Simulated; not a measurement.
System: CaYAlO$_{4}$.

Space group I4mm. The cell comes from a database of computed structures, not from a measurement.

```
CELL_PARAMETERS angstrom
3.68242 0.00000 0.00000
0.00000 3.68242 0.00000
0.00000 0.00000 11.88794
ATOMIC_POSITIONS crystal
Ca 0.50000 0.50000 0.14376
Ca 0.00000 0.00000 0.64376
Y 0.00000 0.00000 0.35861
Y 0.50000 0.50000 0.85861
Al 0.00000 0.00000 0.00533
Al 0.50000 0.50000 0.50533
O 0.50000 0.50000 0.33270
O 0.00000 0.00000 0.83270
O 0.00000 0.00000 0.17019
O 0.50000 0.50000 0.67019
O 0.00000 0.50000 0.49471
O 0.50000 0.00000 0.99471
O 0.50000 0.00000 0.49471
O 0.00000 0.50000 0.99471
```

Method: DFT PBE, scalar-relativistic, plane waves, PAW.

Predict the deformation density (crystal less neutral atoms): where will charge gather?

Al–O (1.85 Å): Δρ is +0.11 e/Å³ at the midpoint (close to a masked core, so read it with care). O–Y (2.24 Å): Δρ is +0.04 e/Å³ at the midpoint (close to a masked core, so read it with care). Ca–O (2.25 Å): Δρ is +0.05 e/Å³ at the midpoint (close to a masked core, so read it with care). Al–Ca (3.08 Å): Δρ is −0.06 e/Å³ at the midpoint. Over the whole cell, outside the masked cores, the largest gain lies at the edge of the masked core of O, and the largest loss lies at the edge of the masked core of Al. The rearranged charge, half the integral of |Δρ|, is about 0.27 e an atom. Bader charges: Ca +1.54, Y +2.15, Al +2.55 and O −1.60 to −1.51 e.

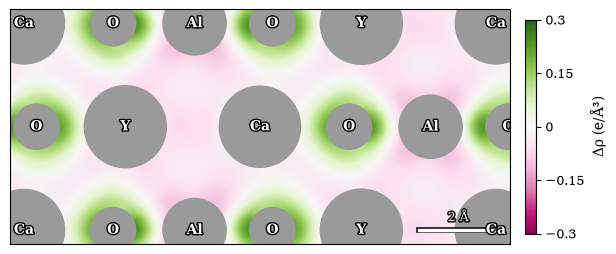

Computed deformation density: a map on the (11̄0) plane of the conventional cell, with grey discs over the atomic cores.

Cores are masked to 1.0 Å (Ca), 1.0 Å (Y), 0.8 Å (Al) and 0.6 Å (O).

Core electrons are frozen (PAW), so the fields are smoothed inside the atomic spheres.

Timing: the run behind this (7 atoms in its input) needed 49 s of wall time on 2 threads of Arm Neoverse N1, with a peak memory of 0.41 GiB. Command: `dft run input.yaml --threads 2 --pin off --max-ram 4096MiB --backend cpu --events-out ev --progress --plain --runs-dir out`. The host was shared, so the time is rough. The program was a development build.
